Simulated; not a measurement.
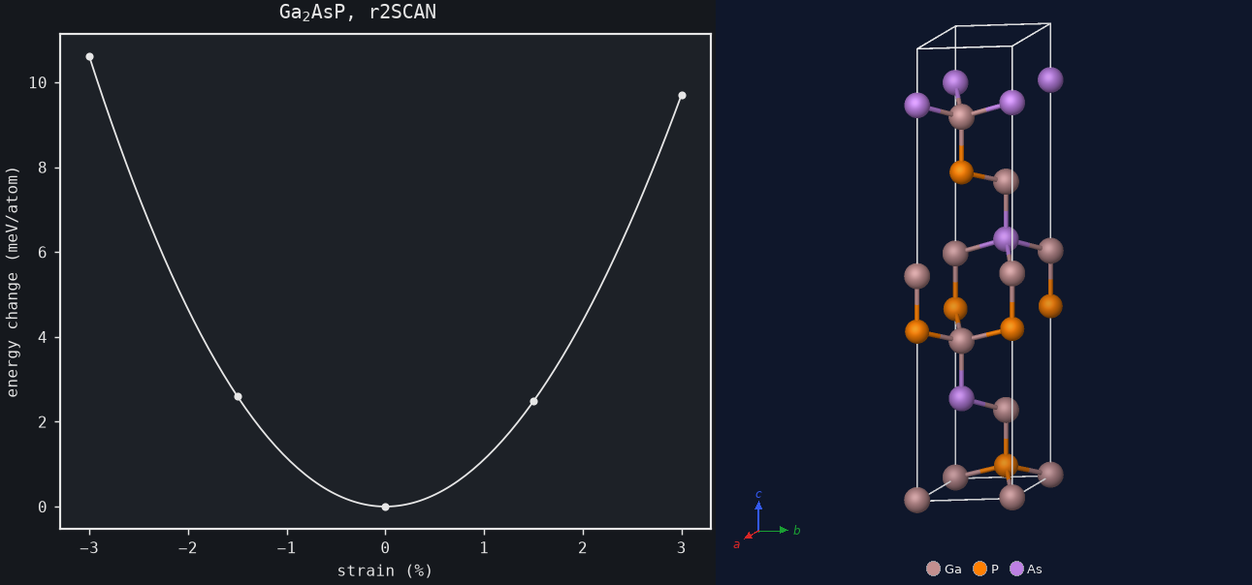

Plotted: energy change against strain for Ga₂AsP, space group R3m (No. 160). The cell is drawn beside the plot.

The given structure:
```
CELL_PARAMETERS angstrom
3.92966 0.00000 0.00000
-1.96483 3.40318 0.00000
0.00000 0.00000 19.26150
ATOMIC_POSITIONS crystal
Ga 0.00000 0.00000 0.00239
Ga 0.33333 0.66667 0.16419
Ga 0.66667 0.33333 0.33572
Ga 0.00000 0.00000 0.49752
Ga 0.33333 0.66667 0.66905
Ga 0.66667 0.33333 0.83086
P 0.33333 0.66667 0.04162
P 0.00000 0.00000 0.37495
P 0.66667 0.33333 0.70828
As 0.66667 0.33333 0.20847
As 0.33333 0.66667 0.54181
As 0.00000 0.00000 0.87514
```

Calculation: energy, stress and cell of a relaxed crystal along a series of strains, atoms and what the cell freedom names relaxed within the symmetry; stress is positive in compression; plane waves with PAW datasets, Γ-centred k mesh; energies extrapolated to zero smearing. Level: r2SCAN, no spin polarisation.

```
       setting                              value
   wave cutoff                             500 eV
        k mesh                            12×12×2
   occupations                           Gaussian
smearing width                            0.02 eV
   strain kind  stretch along c with a and b held
  cell freedom        cell held, only c stretched
```

From this curve and the settings, what does the calculation give for the stress zz, band gap and c/a at the same points?

The stress zz falls from 5.38 GPa at strain −3.0 % to −4.71 GPa at 3.0 %, and changes sign near 0.0 %. The band gap stays open and runs from 1.274 eV at strain −3.0 % to 1.173 eV at 3.0 %, with its largest value, 1.464 eV, at 0.0 %. The c/a rises from 4.7545 at strain −3.0 % to 5.0486 at 3.0 %.

```json
{"strain (%)": "-3.0", "stress zz (GPa)": "5.38", "band gap (eV)": "1.274", "c/a": "4.7545"}
{"strain (%)": "-1.5", "stress zz (GPa)": "2.61", "band gap (eV)": "1.454", "c/a": "4.8280"}
{"strain (%)": "0.0", "stress zz (GPa)": "0.01", "band gap (eV)": "1.464", "c/a": "4.9016"}
{"strain (%)": "1.5", "stress zz (GPa)": "-2.44", "band gap (eV)": "1.347", "c/a": "4.9751"}
{"strain (%)": "3.0", "stress zz (GPa)": "-4.71", "band gap (eV)": "1.173", "c/a": "5.0486"}
```

Wall times with 12 atoms in the input: r2SCAN single point, 2.7 min on one thread of Arm Neoverse V1; r2SCAN relaxation (4 runs), 2.6 to 3.3 min each on one thread of AMD EPYC 9R45 (Zen 5). Launch command: `dft run input.yaml --threads 1 --pin off --max-ram 2560MiB --backend cpu --events-out ev --progress --plain --runs-dir out`. The times give a sense of scale, and aren't a controlled comparison. The hosts were shared, and the program was a development build.
